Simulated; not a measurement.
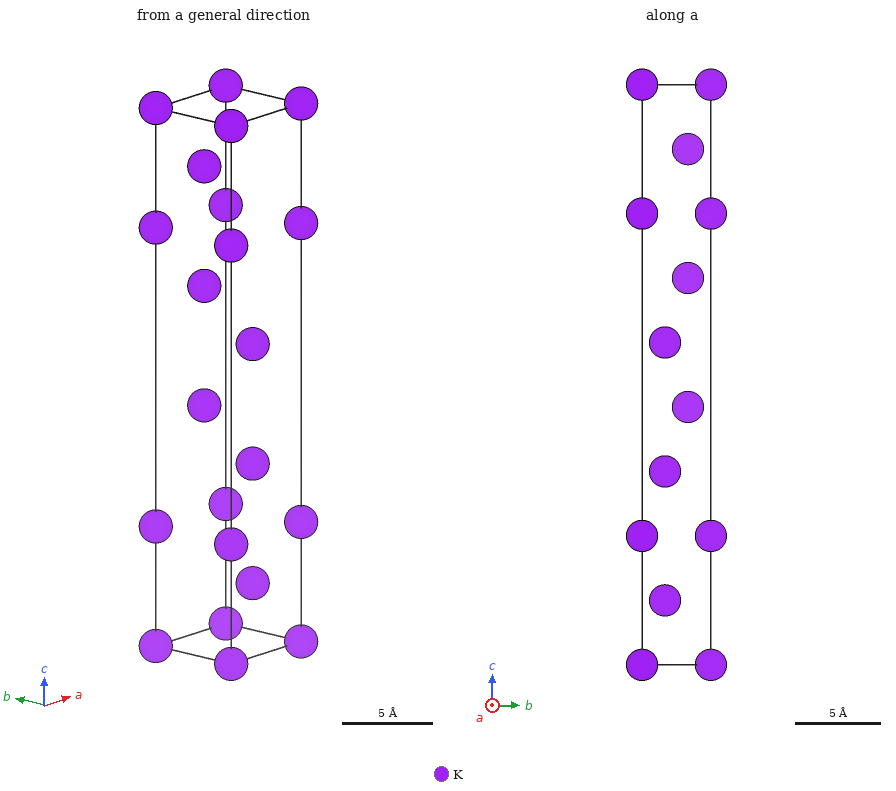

Spheres-only representation of a periodic structure, projected from a general direction and along the a axis. One conventional unit cell is framed, with atoms on its boundary repeated.

The cell measures a = 4.72 Å, b = 4.72 Å, c = 34.44 Å, α = 90.00°, β = 90.00°, γ = 120.00°.

The composition is K.

State the lattice type.

Answer. Rhombohedral (trigonal R) lattice; the crystal system is trigonal.

Determine the space group.

Answer. R-3m (No. 166), with K on 3a and K on 6c.

Which known structure type is this?

Answer. Α-samarium (9R) type.

Starting structure: a structure listed in the Materials Project. Earlier steps of the study may have refined or changed the cell and positions. An electronic-structure calculation with the program was run on it.

Cost: a run of the PBE single point behind this (9 atoms in its input) took 22 s (wall time) on one thread (processor not recorded). The program was a development build.
